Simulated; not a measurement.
**Run report: ZrS, geometry relaxation (part 2 of 2)**

ZrS (Fm-3m, 2 atoms in the cell); DFT with r2SCAN, PAW plane waves, no spin polarisation; cutoff 500 eV, 11×11×11 k-mesh, Fermi–Dirac smearing. The structure derives from an entry of the Crystallography Open Database.

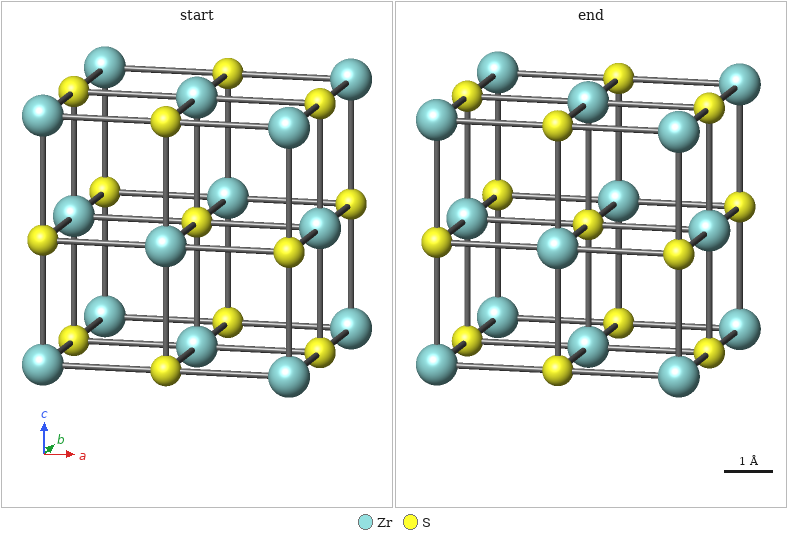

Before (left) and after (right) the relaxation, at one scale (ball-and-stick view of the cell 4 times as large as that of the calculation, set on its symmetry axes, seen slightly off an axis). No atom moves by more than 0.005 Å relative to the cell. Cell: a = b = c 5.319 → 5.227 Å (−1.7 %). Volume −5.1 %. Among the contacts that change: Zr1–S2 2.659 → 2.614 Å. The space group stays Fm-3m (No. 225). The energy falls by 20.6 meV per atom in 3 geometry steps. All forces vanish by symmetry, so only the cell relaxes. The pressure goes from −6.48 to −0.04 GPa. A last SCF at the same geometry on a re-selected plane-wave basis shifts the energy by +0.3 meV per atom. (Atoms are counted from 1 in the order of the input.)

```
basis re-selected at this cell: Δ(F+E_penalty+E_count) = +6.529e-4 eV, ΔP = -0.006 GPa vs the last step (what re-selecting the basis moved, of the pressure what is left beyond the Pulay correction that the steps carried, after the strain that the cell walked since its last selection, with what the two solves' SCF thresholds leave and, on support functions, any second-order correction that the steps lacked; it is no measure of the basis error at this ecutwfc). The dense FFT grid was sized anew with the basis: this SCF ran on 27×27×27 points, the steps before it on 30×30×30, so part of this shift can come from that change (see relax.cell in the input reference). This SCF's stress stands 4.09e-2 GPa from its target on what of the cell is left free (relax.cell.stress_tol is 5.00e-2 GPa) and its largest allowed force component is 1.29e-30 eV/Å (relax.f_tol is 3.00e-2 eV/Å): within both
SCF converged after 5 iterations
Free energy (F): -5103.989445 eV
Harris-Foulkes:  -5103.989445 eV  (|F-HF|=3.91e-11)
Internal energy: -5103.940797 eV  (E = F + TS)
E sigma→0 (E₀):  -5103.965121 eV
Entropy (-TS):   -0.048648 eV (-24.324 meV/atom)
Fermi energy:    15.034992 eV
--- Per-component energies (eV) ---
  E_band       = -80.571134
  E_kinetic    = 444.522710
  E_local      = -690.032785  (includes V_loc(G=0)·N_el)
  E_nonlocal   = 107.353591
  E_hartree    = 217.719121
  E_xc         = -249.742916
  E_vxc        = -308.408169  (∫ρ·V_xc dr)
  E_paw        = -3580.627474  (= ΣΔE_a)
  E_vpaw       = -86.123336  (= ΣTr[D̂ρ^β])
  E_aug_tail   = 0.000009  (compensation charges beyond the density's cutoff)
  E_vtau       = 16.678634  (kinetic-family band-sum trace: ∫τ·v_τ [+ j·A + Jᵃ·Aᵃ] dr)
  E_ewald      = -1352.858544
  E_core_change = -0.274508  (= ΣΔE_core)
  E_smearing   = -0.048648  (= −TS)
  E_closure    = 0.000000  (closes the sum)
  Σ components = -5103.989445   (vs F -5103.989445, Δ=0.00e0)
--- Forces (eV/Å), atoms counted from 1 ---
  atom   1  Zr    -0.00000000     0.00000000     0.00000000
  atom   2  S     -0.00000000    -0.00000000     0.00000000
  max |Σ_I F_I| component: 2.19e-30 eV/Å
--- Stress (GPa, compression-positive) ---
       -0.040882      -0.000000      -0.000000
       -0.000000      -0.040882      -0.000000
       -0.000000      -0.000000      -0.040882
  P = ⅓ Tr σ = -0.0409 GPa (-0.409 kbar)
--- Band table (eV; the first three rows and the last of 56) ---
  k-point 0: bands = ["-36.8133", "-14.0911", "-14.0911", "-14.0911", "-1.8237", "11.0520", "11.0520", "11.0520", "13.5789", "13.5789", "13.5789", "14.3256", "14.3256", "17.4831", "22.7370", "27.4631", "27.4631"]
  k-point 1: bands = ["-36.8110", "-14.1227", "-14.0937", "-14.0937", "-1.7134", "10.4579", "10.6616", "10.6616", "13.7696", "13.7696", "13.8141", "14.8673", "14.8673", "17.9466", "23.0749", "26.8721", "27.0790"]
  k-point 2: bands = ["-36.8047", "-14.2060", "-14.1004", "-14.1004", "-1.4062", "9.2773", "9.9408", "9.9408", "14.2020", "14.2366", "14.2366", "16.1224", "16.1224", "19.0180", "23.5956", "25.9371", "25.9371"]
  k-point 55: bands = ["-36.7750", "-14.3042", "-14.2966", "-14.2118", "-0.6167", "8.2381", "8.5504", "8.8003", "14.6459", "15.4544", "17.1315", "17.4444", "17.6340", "22.6296", "23.2220", "23.4948", "24.7305"]
--- Relaxed structure (4 steps of the walk, 4 accepted, 1 SCFs on fresh bases) ---
  F+E_penalty+E_count = -5103.98944465 eV   max|allowed force component| = 1.290e-30 eV/Å   (the final SCF, on the basis selected at the relaxed cell)
  cell:  # Å, volume = 35.7062 Å³
    - [-1.3257919184030282e-33, 2.6135926136112007, 2.6135926136112007]
    - [2.6135926136112007, -2.075169875584743e-33, 2.6135926136112007]
    - [2.6135926136112007, 2.6135926136112007, 9.299053960034453e-34]
  atoms:
    - { symbol: Zr, position: [4.073832712925226e-35, -3.470301940640109e-35, -8.298548118922217e-35] }
    - { symbol: S, position: [0.5, 0.5, 0.5] }
--- Löwdin populations: 2 sites ---
  site symbol       q [e]
     0     Zr     11.6663
     1      S      6.1894
  spilling = 0.008017 (of n_electrons = 18.000000)
--- Bader charges: 2 sites ---
  site symbol  charge [e]  shift [e]
     0     Zr      1.6802     0.0012
     1      S     -1.6802     0.0012
  estimated error of the sums over rays = 5.9e-4 e
```

Trajectory as extended XYZ (Å, eV, eV/Å), 5 frames, from step=1 to step=5
```
2
Lattice="0.0000 2.6593 2.6593 2.6593 0.0000 2.6593 2.6593 2.6593 0.0000" Properties=species:S:1:pos:R:3:forces:R:3 step=1 energy=-5103.94885 pressure_GPa=-6.48
Zr    0.0000    0.0000    0.0000    0.0000   0.0000   0.0000
S     2.6593    2.6593    2.6593    0.0000   0.0000   0.0000
2
Lattice="0.0000 2.5777 2.5777 2.5777 0.0000 2.5777 2.5777 2.5777 0.0000" Properties=species:S:1:pos:R:3:forces:R:3 step=2 energy=-5103.96332 pressure_GPa=6.30
Zr    0.0000    0.0000    0.0000    0.0000   0.0000   0.0000
S     2.5777    2.5777    2.5777    0.0000   0.0000   0.0000
2
Lattice="0.0000 2.6166 2.6166 2.6166 0.0000 2.6166 2.6166 2.6166 0.0000" Properties=species:S:1:pos:R:3:forces:R:3 step=3 energy=-5103.98984 pressure_GPa=-0.52
Zr    0.0000    0.0000    0.0000    0.0000   0.0000   0.0000
S     2.6166    2.6166    2.6166    0.0000   0.0000   0.0000
2
Lattice="0.0000 2.6136 2.6136 2.6136 0.0000 2.6136 2.6136 2.6136 0.0000" Properties=species:S:1:pos:R:3:forces:R:3 step=4 energy=-5103.99010 pressure_GPa=-0.04
Zr    0.0000    0.0000    0.0000    0.0000   0.0000   0.0000
S     2.6136    2.6136    2.6136    0.0000   0.0000   0.0000
2
Lattice="0.0000 2.6136 2.6136 2.6136 0.0000 2.6136 2.6136 2.6136 0.0000" Properties=species:S:1:pos:R:3:forces:R:3 step=5 energy=-5103.98945 pressure_GPa=-0.04
Zr    0.0000    0.0000    0.0000    0.0000   0.0000   0.0000
S     2.6136    2.6136    2.6136    0.0000   0.0000   0.0000
```

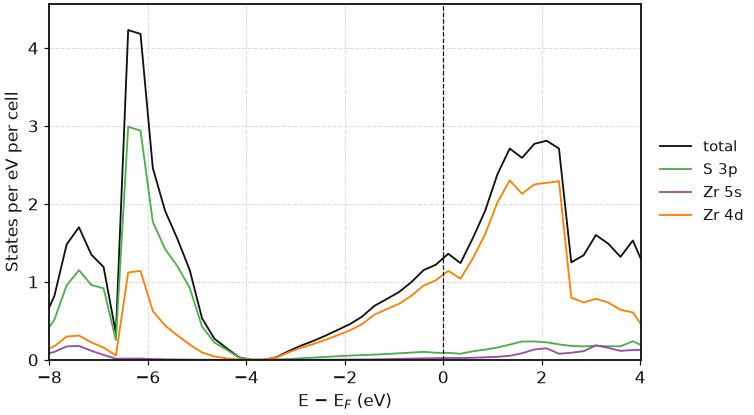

Density of states (projected on Löwdin-orthogonalised atomic shells), with energies from the Fermi level. There are states at the Fermi level: a metal at this level of theory.

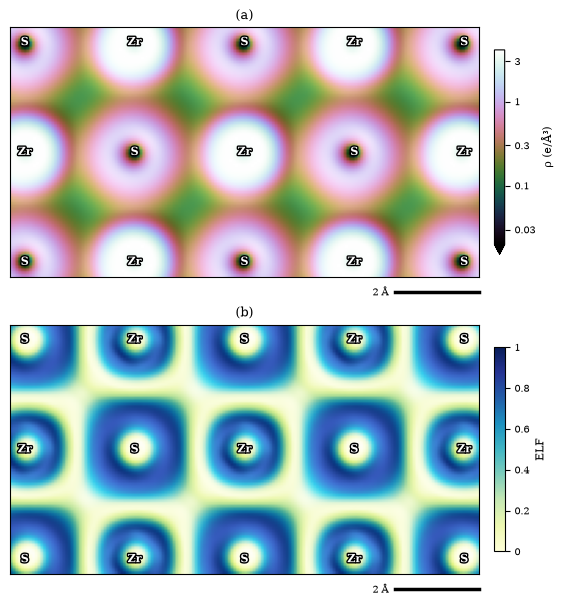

(a) valence electron density; (b) electron localisation function on the (010) plane of the conventional cell. Atoms in the plane: Zr and S. Zr–S (2.61 Å): ρ is about 0.34 e/Å³ halfway; the ELF is about 0.25 at the midpoint; no shared pair; the contact is polar. Away from the nuclei the density in this plane falls to 0.13 e/Å³ at its lowest. The strong features right at Zr lie inside the PAW spheres (semicore, d or f shells) and say nothing about bonding. The fields are those of the smooth PAW valence density.

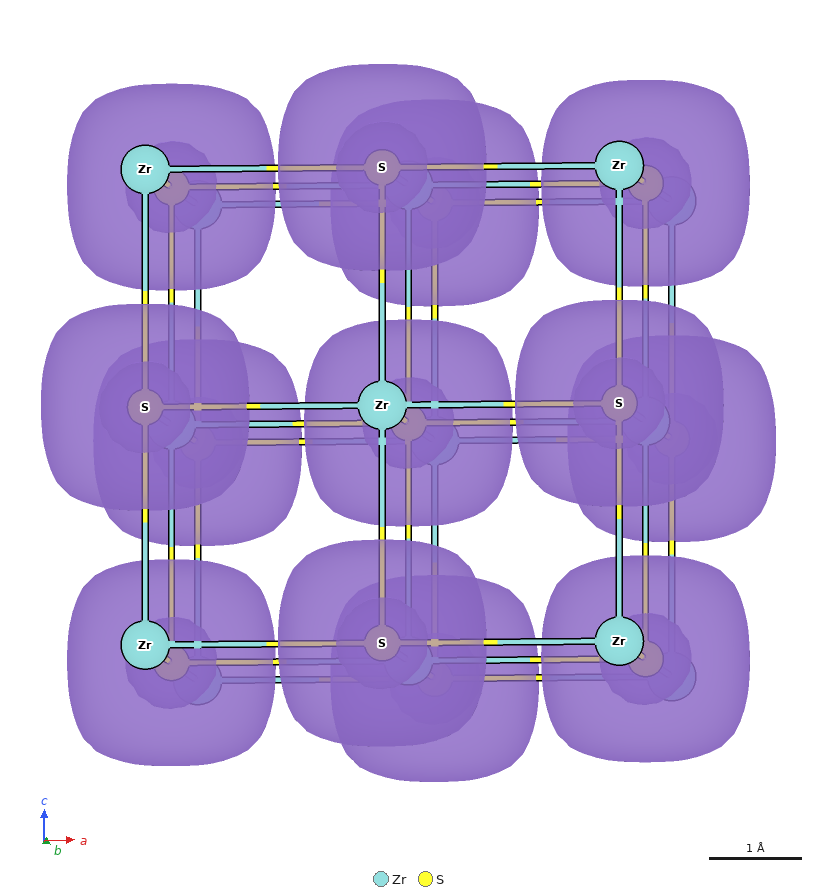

Isosurface of the ELF at 0.6 (purple), seen at an oblique angle. Only the valence region is drawn (cores and ρ < 0.01 e/Å³ removed). Sticks mark near contacts. The outline is the cell set on symmetry axes. Values along some short contacts: Zr–S (2.61 Å): the ELF is about 0.25 at the midpoint; no shared pair; the contact is polar.

The run was set up as follows.

The input
```yaml
crystal:
  lattice:
    - [0.0, 2.659254, 2.659254]
    - [2.659254, 0.0, 2.659254]
    - [2.659254, 2.659254, 0.0]
  atoms:
    - { symbol: Zr, position: [0.0, 0.0, 0.0] }
    - { symbol: S, position: [0.5, 0.5, 0.5] }
  symmetry: { tolerance: 0.0003 }
kpoints:
  mp_grid: { grid: [11, 11, 11], shift: [0, 0, 0] }
magnetization:
  spin_polarized: false
scf:
  occupations: { method: fermi_dirac }
  lower_state_search: "off"
hamiltonian:
  pseudopotentials: { kind: paw }
  xc: r2scan
basis:
  ecutwfc: 500
  fft_grid_basis: typed
relax:
  max_steps: 60
  cell: { p_target: 0.0 }
  f_tol: 0.03
output:
  forces: true
  stress: true
  eigenvalues: true
  bader: true
  populations: true
  elf: true
  write_potential: true
  volumetric_format: npy
  dos:
    e_range: [-12, 8]
    de: 0.05
    projected: { site_lists: { S: [S], Zr: [Zr] } }
  write_density: true
checkpoint:
  read: saved_state
```

Launch command:
```bash
dft run input.yaml --threads 2 --pin off --max-ram 3584MiB --backend cpu --events-out ev --progress --plain --runs-dir out
```

Key numbers

| quantity | value |
| --- | --- |
| outcome | converged |
| space group (tolerance 0.01 Å) | Fm-3m (225) |
| electrons treated | 18 |
| free energy | −5103.9894 eV |
| Fermi energy | 15.035 eV |
| pressure | −0.04 GPa |
| final volume | 35.71 Å³ |
| electronic character | metal |
| largest force (length of the vector) at the end | under 0.001 eV/Å |
| final cell | a = 3.696 Å, b = 3.696 Å, c = 3.696 Å, α = 60.00°, β = 60.00°, γ = 60.00° |
| hardware | 2 threads of Arm Neoverse V1, 24 GiB of memory available, shared host |
| wall time | 20 s (CPU time 40 s) |
| peak memory | 0.48 GiB |
